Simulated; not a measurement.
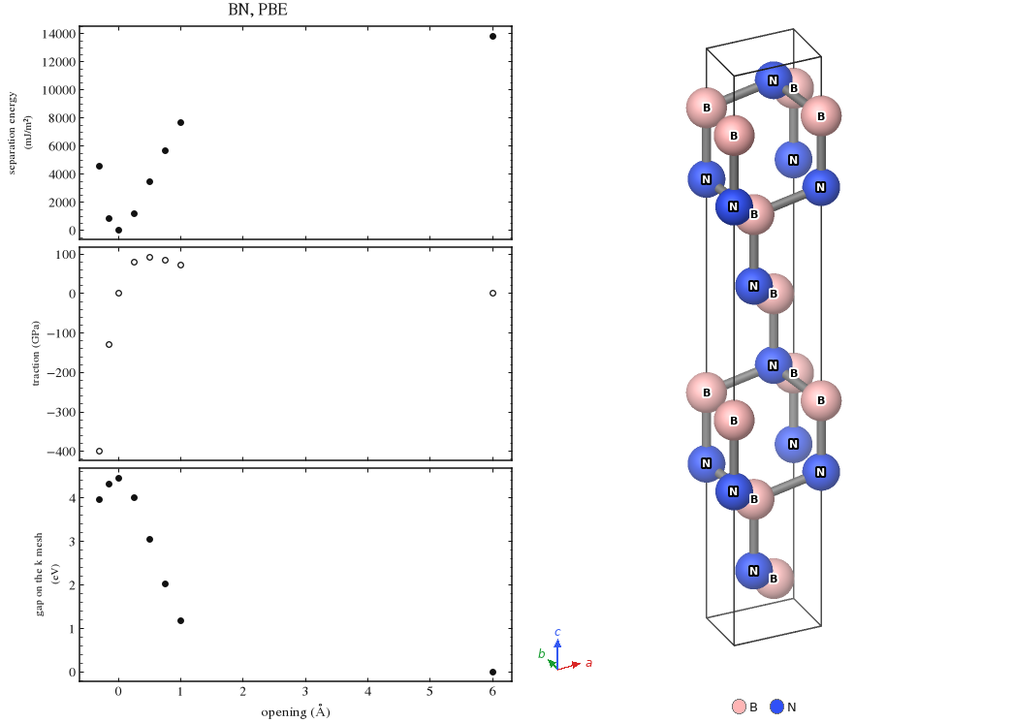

The picture above shows the separation energy, traction and gap on the k mesh against opening for BN, space group F-43m (No. 216). The cell is drawn beside the plot.

Structure:
```yaml
crystal:
  lattice:
    - [1.81300, -1.81300, 0.00000]
    - [1.81300, 0.00000, -1.81300]
    - [7.25200, 7.25200, 7.25200]
  atoms:
    - { symbol: B, position: [0.66667, 0.66667, 0.06247] }
    - { symbol: B, position: [0.00000, 0.00000, 0.89580] }
    - { symbol: B, position: [0.33333, 0.33333, 0.22913] }
    - { symbol: B, position: [0.66667, 0.66667, 0.56247] }
    - { symbol: B, position: [0.00000, 0.00000, 0.39580] }
    - { symbol: B, position: [0.33333, 0.33333, 0.72913] }
    - { symbol: N, position: [0.66667, 0.66667, 0.43747] }
    - { symbol: N, position: [0.00000, 0.00000, 0.27080] }
    - { symbol: N, position: [0.33333, 0.33333, 0.60413] }
    - { symbol: N, position: [0.66667, 0.66667, 0.93747] }
    - { symbol: N, position: [0.00000, 0.00000, 0.77080] }
    - { symbol: N, position: [0.33333, 0.33333, 0.10413] }
```

Calculation: rigid opening of a crystal across a plane by lengthening cell vector c along the normal, one cut a cell, unrelaxed, by plane-wave density functional theory with PAW datasets, free energies less that of the undisturbed cell; scalar-relativistic. Level: PBE, no spin polarisation.

```json
{"setting": "wave cutoff", "value": "420 eV"}
{"setting": "k mesh", "value": "10×10×2"}
{"setting": "occupations", "value": "Gaussian"}
{"setting": "smearing width", "value": "0.05 eV"}
{"setting": "k shift", "value": "(0, 0, 0) (mesh steps)"}
{"setting": "start", "value": "as given"}
{"setting": "height of the cut", "value": "0 (fraction of cell vector c)"}
```

The points at opening 1.50 Å, 2.00 Å, 3.00 Å and 4.50 Å are left out of the plot. What values does the calculation give there?

| opening (Å) | separation energy (mJ/m²) | traction (GPa) | gap on the k mesh (eV) |
| --- | --- | --- | --- |
| 1.50 | 10533.3 | 45 | 0.144 |
| 2.00 | 12210.9 | 24 | 0.000 |
| 3.00 | 13516.5 | 5 | 0.000 |
| 4.50 | 13778.6 | 0 | 0.000 |

Keep in mind: gap closes along the scan on a mesh chosen for the insulator; no spin polarisation, a magnetic state may lie lower; reference crystal is not relaxed.

Run times: 12 of the runs behind this (PBE single point; inputs of 12 atoms) took 2.3 to 12 s of wall time each (median 2.7 s), on 2 threads of AMD EPYC 7R43 (Zen 3). Launch command: `dft run input.yaml --threads 2 --pin off --max-ram 5120MiB --backend cpu --events-out ev --progress --plain --runs-dir out`. The hosts were shared, and the program was a development build.
